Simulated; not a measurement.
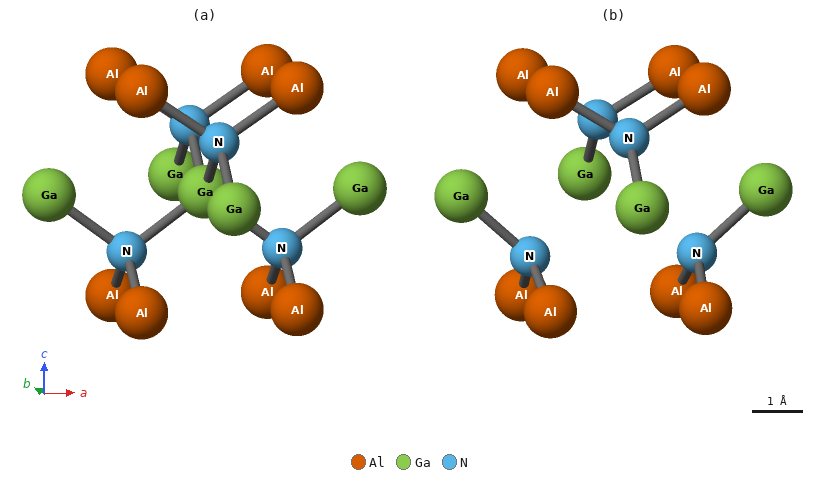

Left: perfect AlGaN2. Right: the same region with one point defect, after relaxing the atoms in a supercell of 32 sites. A ball-and-stick model of the atoms within 3.3 Å of one point, seen slightly off an axis.

Computed with an electronic-structure code, DFT PBE, scalar-relativistic, plane waves, PAW. Settings: plane-wave cutoff 420 eV; k-point mesh 2 × 2 × 2; occupations gaussian; smearing width 0.01 eV; mesh shifted by (0.5, 0.5, 0.5); collinear spin. The cell is small and the k-mesh coarse, so the numbers are rough. A uniform background neutralises the charged cell. The axes drawn are those of the host's conventional cell.

Q: Which defect is it?

A: A gallium atom is taken out (a vacancy).

The charge state of the cell is −3.

Q: How does the lattice respond?

A: Around the empty Ga site the host had 4 N at 1.97 Å; after relaxation the nearest atoms are 4 N at 2.12 Å. Of the host's atoms, a nitrogen atom moves furthest from its site, by 0.15 Å. The cell ends without a net magnetic moment.

Wall-clock times, where recorded: PBE single point (32 atoms), 12 s on 4 threads of Arm Neoverse N1; PBE relaxation (31 atoms), 35 s on 4 threads of Intel Xeon Platinum 8581C (Emerald Rapids). Each time covers all that its run computed. The machines were shared with other jobs. The program was a development build.
